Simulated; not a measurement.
System: AlN, space group P6_3mc (No. 186).

Structure:
```
CELL_PARAMETERS angstrom
3.11100 0.00000 0.00000
-1.55550 2.69421 0.00000
0.00000 0.00000 4.97800
ATOMIC_POSITIONS crystal
Al 0.33333 0.66667 0.00000
Al 0.66667 0.33333 0.50000
N 0.33333 0.66667 0.38500
N 0.66667 0.33333 0.88500
```

Method: homogeneous strain of a crystal along one Voigt pattern with engineering shear, fractional coordinates fixed, by plane-wave density functional theory with PAW datasets, free energies less that of the undisturbed cell, pressure positive in compression; scalar-relativistic. Level: r2SCAN, no spin polarisation.

- wave cutoff: 500 eV
- k mesh: 12×12×6
- occupations: Gaussian
- smearing width: 0.05 eV
- k shift: (0, 0, 0) (mesh steps)
- start: as given
- strain pattern: (0, 0, 0, 1, 0, 0) (xx yy zz yz xz xy with engineering shear)

The points at strain −0.075, −0.025, 0.05 and 0.1 follow from computed ones by symmetry.

What does the calculation give for the energy change, tensile stress summed over the strain pattern, pressure and gap on the k mesh against strain? The strain takes the values −0.1000, −0.0750, −0.0500, −0.0250, 0.0000, 0.0125, 0.0250, 0.0375, 0.0500, 0.0625, 0.0750, 0.0875, 0.1000.

The energy rises on both sides of the starting structure, which is therefore the lowest of these points. The energy change is 44.65 meV/atom at strain −0.1000 and 44.65 meV/atom at 0.1000; the lowest computed point is at strain 0.0000 (0.00 meV/atom), and no other minimum shows. The tensile stress summed over the strain pattern rises from −13.7 GPa at strain −0.1000 to 13.7 GPa at 0.1000, and changes sign near 0.000. The pressure goes from 0.142 GPa at strain −0.1000 to 0.142 GPa at 0.1000, not monotonically, with a low of −0.603 GPa at 0.0000, and changes sign near −0.089 and 0.090. The gap on the k mesh stays open and runs from 4.520 eV at strain −0.1000 to 4.520 eV at 0.1000, with its largest value, 4.798 eV, at 0.0000.

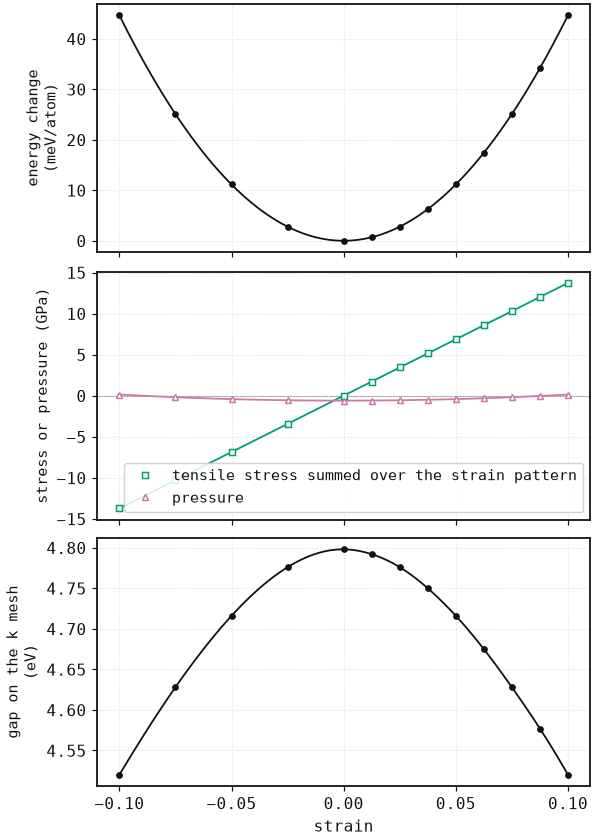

Note: reference crystal is not relaxed.

Cost: 9 of the runs behind this (r2SCAN single point; inputs of 4 atoms) needed 7.8 to 24 s of wall time each (median 18 s), on one thread of AMD EPYC 7R43 (Zen 3) or Intel Xeon Platinum 8259CL (Skylake/Cascade Lake). Launch command: `dft run input.yaml --threads 1 --pin off --max-ram 2560MiB --backend cpu --events-out ev --progress --plain --runs-dir out`. The hosts were shared with other jobs. The program was a development build.
